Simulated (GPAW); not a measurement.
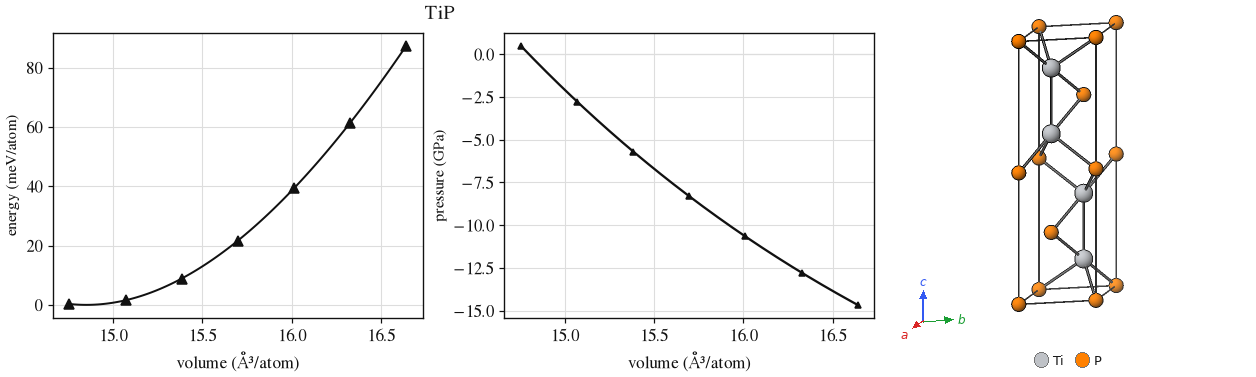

Figure. Energy and pressure against volume for TiP, space group P6_3/mmc (No. 194). The conventional cell is drawn beside the plot.

A third-order Birch–Murnaghan fit gives V0 = 14.85 Å³/atom, B0 = 158 GPa and B′ = 4.1. The energy rises from 0.30 meV/atom at volume 14.76 Å³/atom to 87.26 meV/atom at 16.64 Å³/atom. The pressure falls from 0.48 GPa at volume 14.76 Å³/atom to −14.66 GPa at 16.64 Å³/atom, and changes sign near 14.80 Å³/atom.

Calculation (GPAW 26.7.0): PAW DFT in plane waves, on a grid or in atomic orbitals, no spin polarisation; energies at scaled volumes of the given cell, shape and fractions fixed, counted from the fit's minimum, third-order Birch-Murnaghan fit. Level: LDA.

k mesh 6×6×2; occupations Fermi–Dirac; smearing width 0.05 eV; potentials GPAW PAW data sets (gpaw data 1.2.1); wave cutoff 600 eV; program settings basis pw.

Cell as given: a = 3.513 Å, b = 3.513 Å, c = 11.750 Å, α = 90.00°, β = 90.00°, γ = 120.00°; 8 atoms.

Keep in mind: the atomic fractions, and in a volume scan the shape, are frozen while scaling, which makes layered, chain and framework solids too stiff.

Time and hardware: the LDA equation of state behind this (8 atoms in its input) took 8.3 min (wall time) on one thread of Arm Neoverse V2. The host was shared with other jobs.
